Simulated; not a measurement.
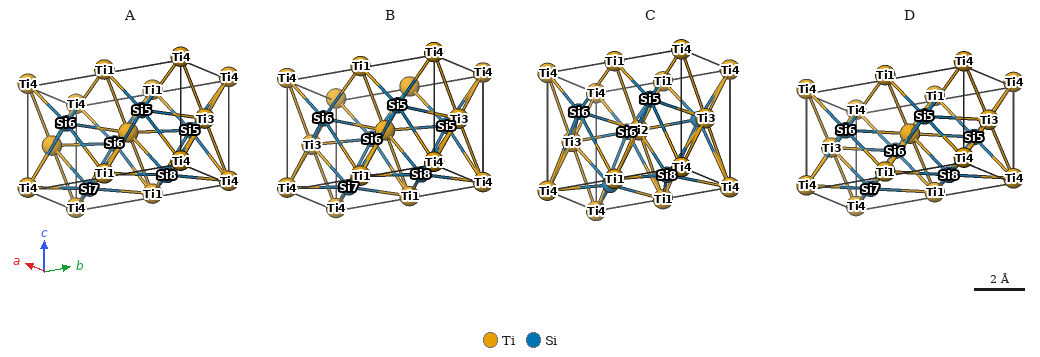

4 geometries from one relaxation of crystalline TiSi (set up in Pmm2) (coarse preliminary run), in shuffled order. The picture is a ball-and-stick view of the cell of the calculation, seen from a free direction.

Theory: DFT r2SCAN, scalar-relativistic, plane waves, PAW. Settings: plane-wave cutoff 500 eV; k-point mesh 6 × 4 × 4; occupations gaussian; smearing width 0.1 eV; no spin polarisation; cell and atoms relaxed; force threshold 0.05 eV/Å; at most 80 steps.

Order the frames from highest to lowest energy.

C, B, A, D. They are steps 0, 2, 3, 9, at +441 meV per atom, +78.9 meV per atom, +29.4 meV per atom relative to the last. The largest moves relative to the cell, 0.33 Å, are those of Si5 and Si6. Si5 goes roughly along [0 −1 −3]. Largest moves by element: Si 0.33 Å, Ti 0.21 Å. Cell: a 3.618 → 3.694 Å (+2.1 %), b 6.492 → 7.633 Å (+17.6 %), c 4.973 → 4.069 Å (−18.2 %). Volume −1.8 %. Among the contacts that change: Si7–Si8 2.753 → 3.817 Å, Si5–Si6 3.038 → 3.817 Å, Ti1–Si5 3.556 → 2.790 Å, Ti4–Si5 3.460 → 2.789 Å. Among the angles between lasting bonds that change: Ti2–Si6–Ti3 151.1° → 180.0°, Ti3–Si6–Ti4 78.7° → 60.6°, Ti1–Si6–Ti2 73.8° → 60.6°. The space group (tolerance 0.01 Å) goes from Pmm2 (No. 25) to Cmmm (No. 65). The energy falls by 441 meV per atom in 7 accepted moves (9 points after the start). The largest force component goes from 3.4 to 0.0044 eV/Å. Pressure: 16.58 GPa at the start and 0.00 GPa at the end. The line search rejected the trial step at point 5 of the run, counted from 0. The SCF was repeated once at an unchanged geometry on a basis and grid sized afresh for the cell, which shifted the energy by 0.4 meV per atom at most. The run took 2.2 min on 2 threads of Intel(R) Xeon(R) Platinum 8488C (Sapphire Rapids) (shared host), peak memory 0.7 GiB.
